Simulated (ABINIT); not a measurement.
System: rocksalt BaS, space group Fm-3m, 2 atoms in the primitive cell.

```cif
data_structure
_symmetry_space_group_name_H-M 'P 1'
_symmetry_Int_Tables_number 1
_cell_length_a 4.5166
_cell_length_b 4.5166
_cell_length_c 4.5166
_cell_angle_alpha 60.000
_cell_angle_beta 60.000
_cell_angle_gamma 60.000
_cell_volume 65.15
loop_
_atom_site_label
_atom_site_type_symbol
_atom_site_fract_x
_atom_site_fract_y
_atom_site_fract_z
_atom_site_occupancy
Ba1 Ba 0.00000 0.00000 0.00000 1
S1 S 0.50000 0.50000 0.50000 1
```

Level of theory: r2SCAN, unnamed-code PAW PBE default generated set, frozen core, no spin polarisation, no spin-orbit coupling, 7×7×7 k mesh, 490 eV cutoff, Fermi-Dirac smearing of 0.05 eV; code ABINIT 10.8.3 (patched build).

Predict the main features of the band structure and density of states. The path is Γ–X–W–K–Γ–L–U–W–L–K.

A semiconductor. The gap along this path is 2.56 eV and indirect, from the valence-band top at Γ to the conduction-band bottom at X; the smallest direct gap is 2.66 eV, at X. Three bands meet at the valence-band top at Γ: it is triply degenerate (spin aside). The direct gaps are 4.19 eV at U, 2.66 eV at X and 4.19 eV at K. Within the window shown, the tallest peak of the filled states lies 0.6 eV under the valence-band top, at about 5.1 states per eV and cell.

The PAW data sets were made with another functional. Spin-orbit coupling is left out, which matters for Ba. LDA, GGA and most meta-GGA functionals understate gaps.

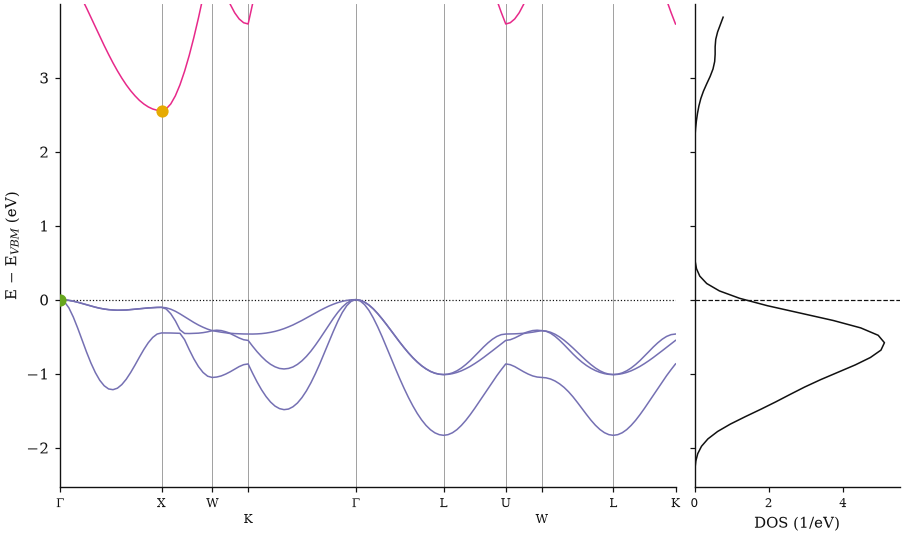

Band structure and density of states. Energies are counted from the top of the valence band. The path runs straight from each named point to the next. The DOS curve is built from the levels of the k mesh with Gaussians 0.55 eV wide, which also blur the band edges; ripples of that width can come from the mesh.

The r2SCAN band structure behind this (2 atoms in its input) took 3.4 min of wall time on 4 MPI ranks of Arm Neoverse V1. Launch command: `mpirun --bind-to none -np 4 abinit run.abi > log 2>&1`. The host was shared with other jobs.
